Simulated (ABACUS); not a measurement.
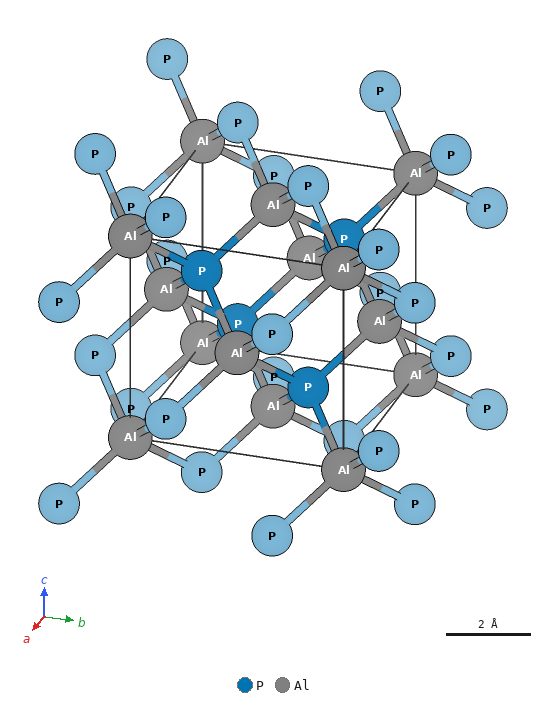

Figure 1. The input geometry (ball-and-stick view of the cell 4 times as large as that of the calculation, set on its symmetry axes, seen at an oblique angle; neighbours outside the cell are drawn fainter). An atom can appear more than once, as a periodic image.

Single-point calculation at one volume of an equation of state of AlP (part 1 of 2)

The run: single-point calculation at one volume of an equation of state of AlP (2 atoms in the cell). Method and program: Kohn-Sham DFT of a periodic cell, PBEsol, PseudoDojo NC SR 0.4.1 PBEsol standard, no spin polarisation (ABACUS 3.10.1).

The structure derives from an entry of the Crystallography Open Database. It belongs to a series of runs on one base structure; here: volume scaled by 0.96.

What the program printed
```
ABACUS v3.10.1

               Atomic-orbital Based Ab-initio Computation at UStc

 ------------------------------------------------------------------------------------

 READING GENERAL INFORMATION
                           global_out_dir = OUT.AlP/
                           global_in_card = INPUT
                               pseudo_dir = ./
                              orbital_dir =
                                    DSIZE = 4
                                    GSIZE = 1

 READING UNITCELL INFORMATION
                                    ntype = 2
                  lattice constant (Bohr) = 1.88973
              lattice constant (Angstrom) = 1

 READING ATOM TYPE 1
                               atom label = P
                      L=0, number of zeta = 1
                      L=1, number of zeta = 1
                      L=2, number of zeta = 1
             number of atom for this type = 1

 READING ATOM TYPE 2
                               atom label = Al
                      L=0, number of zeta = 1
                      L=1, number of zeta = 1
                      L=2, number of zeta = 1
             number of atom for this type = 1

                        TOTAL ATOM NUMBER = 2
DIRECT COORDINATES
    atom                   x                   y                   z     mag                  vx                  vy                  vz
taud_P1            0.7500000000        0.7500000000        0.7500000000  0.0000        0.0000000000        0.0000000000        0.0000000000
taud_Al1            0.0000000000        0.0000000000        0.0000000000  0.0000        0.0000000000        0.0000000000        0.0000000000

                          Volume (Bohr^3) = 262.323
                             Volume (A^3) = 38.8722

 Lattice vectors: (Cartesian coordinate: in unit of a_0)
                   +0            +2.68866            +2.68866
             +2.68866                  +0            +2.68866
             +2.68866            +2.68866                  +0
 Reciprocal vectors: (Cartesian coordinate: in unit of 2 pi/a_0)
            -0.185966           +0.185966           +0.185966
            +0.185966           -0.185966           +0.185966
            +0.185966           +0.185966           -0.185966
 The esolver type has been set to : ksdft_pw

                PAO radial cut off (Bohr) = 7

 Read in pseudopotential file is P.upf
                     pseudopotential type = NC
          exchange-correlation functional = PBESOL
                 nonlocal core correction = 1
                        valence electrons = 5
                                     lmax = 2
                           number of zeta = 2
                     number of projectors = 6
                           L of projector = 0
                           L of projector = 0
                           L of projector = 1
                           L of projector = 1
                           L of projector = 2
                           L of projector = 2
                PAO radial cut off (Bohr) = 7

 Read in pseudopotential file is Al.upf
                     pseudopotential type = NC
          exchange-correlation functional = PBESOL
                 nonlocal core correction = 1
                        valence electrons = 3
                                     lmax = 2
                           number of zeta = 2
                     number of projectors = 6
                           L of projector = 0
                           L of projector = 0
                           L of projector = 1
                           L of projector = 1
                           L of projector = 2
                           L of projector = 2
     initial pseudo atomic orbital number = 8

 SETUP THE ELECTRONS NUMBER
             electron number of element P = 5
       total electron number of element P = 5
            electron number of element Al = 3
      total electron number of element Al = 3
            AUTOSET number of electrons:  = 8
                           occupied bands = 4
                                   NBANDS = 8
                                   NLOCAL = 18

 SETUP THE PLANE WAVE BASIS
 energy cutoff for charge/potential (unit:Ry) = 176
            fft grid for charge/potential = [ 32, 32, 32 ]
                        fft grid division = [ 1, 1, 1 ]
        big fft grid for charge/potential = [ 32, 32, 32 ]
                                     nbxx = 32768
                                     nrxx = 32768

 SETUP PLANE WAVES FOR CHARGE/POTENTIAL
                    number of plane waves = 10417
                         number of sticks = 637

 PARALLEL PW FOR CHARGE/POTENTIAL
     PROC   COLUMNS(POT)             PW
        1            637          10417
 --------------- sum -------------------
        1            637          10417
                            number of |g| = 156
                                  max |g| = 15.9083
                                  min |g| = 0

----------- Double Check Mixing Parameters Begin ------------
mixing_type: broyden
mixing_beta: 0.7
mixing_gg0: 1
mixing_gg0_min: 0.1
mixing_ndim: 8
----------- Double Check Mixing Parameters End ------------

 LATTICE VECTORS: (CARTESIAN COORDINATE: IN UNIT OF A0)
                   +0            +2.68866            +2.68866
             +2.68866                  +0            +2.68866
             +2.68866            +2.68866                  +0
                       right hand lattice = 1
                                   NORM_A = 3.80235
                                   NORM_B = 3.80235
                                   NORM_C = 3.80235
                           ALPHA (DEGREE) = 60
                           BETA  (DEGREE) = 60
                           GAMMA (DEGREE) = 60

 The lattice vectors have been changed (STRU_SIMPLE.cif)

(for optimal symmetric configuration:)
                             BRAVAIS TYPE = 3
                     BRAVAIS LATTICE NAME = 03. Cubic F (face-centered)
                                    ibrav = 3
                                    IBRAV = 3
                                  BRAVAIS = FACE CENTERED CUBIC
                       LATTICE CONSTANT A = 5.37733
Original cell was already a primitive cell.
                        ROTATION MATRICES = 48
              PURE POINT GROUP OPERATIONS = 24
                   SPACE GROUP OPERATIONS = 24
                                       C2 = 3
                                       C3 = 8
                                       C4 = 0
                                       C6 = 0
                                       S1 = 6
                                       S3 = 0
                                       S4 = 6
                                       S6 = 0
                              POINT GROUP = T_d
                                       C2 = 3
                                       C3 = 8
                                       C4 = 0
                                       C6 = 0
                                       S1 = 6
                                       S3 = 0
                                       S4 = 6
                                       S6 = 0
               POINT GROUP IN SPACE GROUP = T_d

 SETUP K-POINTS
                                    nspin = 1
                   Input type of k points = Monkhorst-Pack(Gamma)
                                   nkstot = 512
                       right hand lattice = 1
(for reciprocal lattice: )
                             BRAVAIS TYPE = 2
                     BRAVAIS LATTICE NAME = 02. Cubic I (body-centered)
                                    ibrav = 2
                       right hand lattice = 1
(for k-lattice: )
                             BRAVAIS TYPE = 2
                     BRAVAIS LATTICE NAME = 02. Cubic I (body-centered)
                                    ibrav = 2
                       right hand lattice = 1
                        ROTATION MATRICES = 48
                               nkstot_ibz = 29
K-POINTS REDUCTION ACCORDING TO SYMMETRY
     IBZ    DIRECT_X    DIRECT_Y    DIRECT_Z  WEIGHT  ibz2bz
       1  0.00000000  0.00000000  0.00000000  0.0020       0
       2  0.12500000  0.12500000  0.12500000  0.0156       1
       3  0.25000000  0.25000000  0.25000000  0.0156       2
       4  0.37500000  0.37500000  0.37500000  0.0156       3
       5  0.50000000  0.50000000  0.50000000  0.0078       4
       6  0.12500000  0.12500000  0.00000000  0.0117       9
       7  0.25000000  0.25000000  0.12500000  0.0469      10
       8  0.37500000  0.37500000  0.25000000  0.0469      11
       9  0.50000000  0.50000000  0.37500000  0.0469      12
      10  0.50000000  0.37500000  0.37500000  0.0469      13
      11  0.37500000  0.25000000  0.25000000  0.0469      14
      12  0.12500000  0.12500000  0.25000000  0.0234      15
      13  0.25000000  0.25000000  0.00000000  0.0117      18
      14  0.37500000  0.37500000  0.12500000  0.0469      19
      15  0.50000000  0.50000000  0.25000000  0.0469      20
      16 -0.37500000  0.37500000  0.37500000  0.0469      21
      17  0.50000000  0.25000000  0.25000000  0.0234      22
      18  0.37500000  0.37500000  0.00000000  0.0117      27
      19  0.50000000  0.50000000  0.12500000  0.0469      28
      20 -0.25000000  0.37500000  0.37500000  0.0234      29
      21  0.50000000  0.50000000  0.00000000  0.0059      36
      22  0.37500000  0.25000000  0.12500000  0.0469      83
      23  0.50000000  0.37500000  0.25000000  0.0938      84
      24  0.50000000  0.37500000 -0.37500000  0.0469      85
      25  0.50000000  0.37500000  0.12500000  0.0469      92
      26  0.50000000  0.37500000 -0.25000000  0.0938      93
      27 -0.37500000  0.37500000  0.25000000  0.0469      94
      28 -0.12500000  0.50000000  0.37500000  0.0234     101
      29  0.50000000  0.25000000 -0.25000000  0.0117     166

                               nkstot now = 29
[... K-POINTS DIRECT COORDINATES: 29 rows ...]

           k-point number in this process = 8
       minimum distributed K point number = 7
[... stars of the k points ...]

[... K-POINTS CARTESIAN COORDINATES: 8 rows ...]

[... K-POINTS DIRECT COORDINATES: 8 rows ...]

 SETUP PLANE WAVES FOR WAVE FUNCTIONS
     energy cutoff for wavefunc (unit:Ry) = 44
              fft grid for wave functions = [ 32, 32, 32 ]
                    number of plane waves = 1639
                         number of sticks = 187

 PARALLEL PW FOR WAVE FUNCTIONS
     PROC   COLUMNS(POT)             PW
        1            187           1639
 --------------- sum -------------------
        1            187           1639

 SETUP NONLOCAL PSEUDOPOTENTIALS IN PLANE WAVE BASIS
 P non-local projectors:
 projector 1 L=0
 projector 2 L=0
 projector 3 L=1
 projector 4 L=1
 projector 5 L=2
 projector 6 L=2
 Al non-local projectors:
 projector 1 L=0
 projector 2 L=0
 projector 3 L=1
 projector 4 L=1
 projector 5 L=2
 projector 6 L=2
      TOTAL NUMBER OF NONLOCAL PROJECTORS = 36

 Init Non-Local PseudoPotential table :
 Init Non-Local-Pseudopotential done.

                                     npwx = 1308

 Make real space PAO into reciprocal space.
       max mesh points in Pseudopotential = 701
     dq(describe PAO in reciprocal space) = 0.01
                                    max q = 800

 number of pseudo atomic orbitals for P is 2
WARNING: norm of atomic wavefunction # 1 of atomic type P is 0.999978, renormalized
WARNING: norm of atomic wavefunction # 2 of atomic type P is 0.998983, renormalized

 number of pseudo atomic orbitals for Al is 2
WARNING: norm of atomic wavefunction # 1 of atomic type Al is 0.99922, renormalized
WARNING: norm of atomic wavefunction # 2 of atomic type Al is 0.98516, renormalized

 -------------------------------------------
 SELF-CONSISTENT
 -------------------------------------------
                                 init_chg = atomic

 PW ALGORITHM --------------- ION=   1  ELEC=   1--------------------------------

 Density error is 0.0907423874869
                          Error Threshold = 0.01
```

The command was `OMP_NUM_THREADS=1 mpirun -np 4 abacus > log`.
